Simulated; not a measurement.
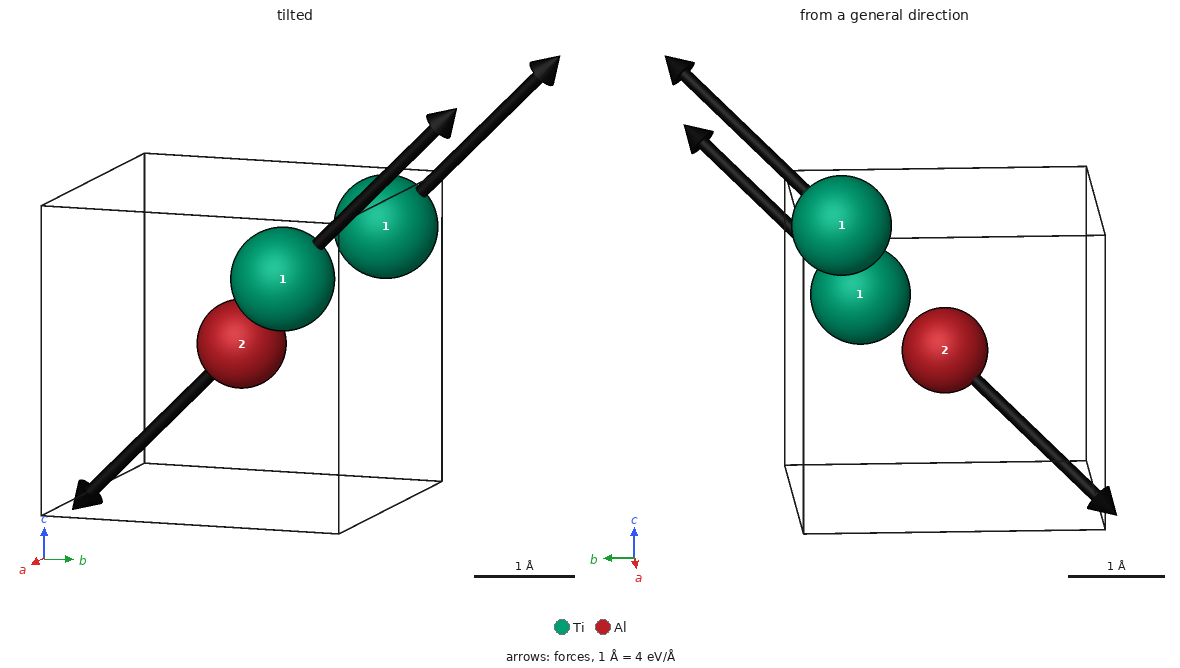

Drawn in the spheres-only manner and seen slightly off an axis and from a general direction. Atoms at the boundary of the simulation cell (the box) are drawn once for each face, edge or corner they touch. The arrows are the computed forces on the atoms.

System: TiAl. The calculation: DFT PBEsol, scalar-relativistic, plane waves, PAW, with a 420 eV plane-wave basis, the zone sampled with 16×16×16 points, Gaussian smearing of 0.15 eV, no spin polarisation.

> Has this structure been optimised to equilibrium?

No. The atoms still feel forces of up to about 8.6 eV/Å, far above a usual threshold of 0.01 to 0.03 eV/Å.

> Which atom has the biggest force on it?

Ti1 and Al2, about 8.6 eV/Å.

It derives from a structure listed in the Materials Project. The cell was then strained or its atoms displaced on purpose. A calculation with the program used it as input.

Run time: the PBEsol single point behind this (2 atoms in its input) needed 14 s on one thread of Intel Xeon Platinum 8488C (Sapphire Rapids), with a peak memory of 0.65 GiB. The host was shared with other jobs. The program was a development build.
